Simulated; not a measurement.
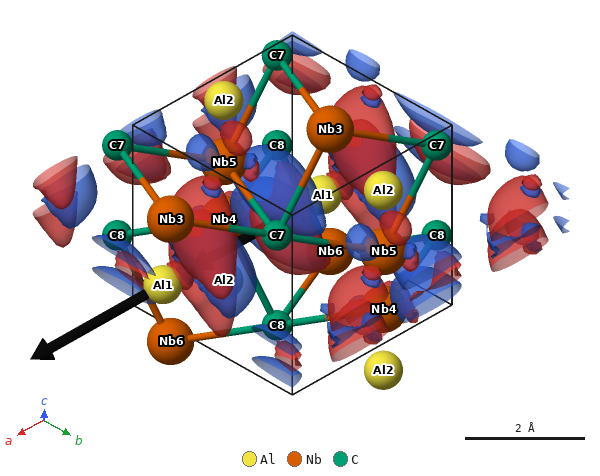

Figure 1: Nb₂AlC. Al1 was moved by 0.15 Å along [1 0 0] in the axes of the cell drawn (arrow, not to scale). Change of the density less the rigid motion of the neutral atom's own density: blue surfaces at +0.004 and red ones at −0.004 e/Å³, in the cell of the calculation (origin moved) seen along [111].

Space group P6_3/mmc; the calculation finds a residual pressure of about −6 GPa at this fixed cell. The cell comes from a database of computed structures, not from a measurement. Not relaxed before the move (largest force component 0.5 eV/Å).

Theory: DFT PBEsol, scalar-relativistic, plane waves, PAW.

Core electrons are frozen (PAW), so the fields are smoothed inside the atomic spheres.

The calculation's input:

```
crystal:
  lattice:
    - [3.1225695162, 0.0, 0.0]
    - [-1.5612847581, 2.7042245261, 0.0]
    - [0.0, 0.0, 13.93806553]
  atoms:
    - { symbol: Al, position: [0.3813706913, 0.66666667, 0.75] }
    - { symbol: Al, position: [0.66666667, 0.33333333, 0.25] }
    - { symbol: Nb, position: [0.33333333, 0.66666667, 0.0897486] }
    - { symbol: Nb, position: [0.66666667, 0.33333333, 0.5897486] }
    - { symbol: Nb, position: [0.66666667, 0.33333333, 0.9102514] }
    - { symbol: Nb, position: [0.33333333, 0.66666667, 0.4102514] }
    - { symbol: C, position: [0.0, 0.0, 0.0] }
    - { symbol: C, position: [0.0, 0.0, 0.5] }
basis:
  ecutwfc: 500
  fft_grid_basis: typed
kpoints:
  mp_grid: { grid: [12, 12, 4] }
hamiltonian:
  xc: pbesol
  pseudopotentials: { kind: paw }
scf:
  occupations: { method: gaussian, width: 0.05 }
output:
  forces: true
  stress: true
  eigenvalues: true
  bader: true
  write_density: true
  volumetric_format: npy
```

Command:

```sh
dft run input.yaml --threads 2 --pin off --max-ram 4096MiB --backend cpu --events-out ev --progress --plain --runs-dir out
```

The picture shows the cell of the calculation (origin moved) (a = 3.12 Å, b = 3.12 Å, c = 13.94 Å, α = 90.00°, β = 90.00°, γ = 120.00°).

Question: Describe the electronic response.

Answer: About 0.05 e is rearranged in the cell. Outside the cores the largest gain lies at the edge of the masked core of Nb, and the largest loss, 0.011 e/Å³, lies 1.1 Å from an aluminium nucleus.

Question: What restoring force does the calculation give for this move?

Answer: The force on it changes by 0.43 eV/Å along the move, against it: a stiffness of about 2.8 eV/Å² for this sublattice shift.

Run times: 2.3 min (moved atom) and 63 s (base cell), on 2 threads of Arm Neoverse N1, on a shared host.
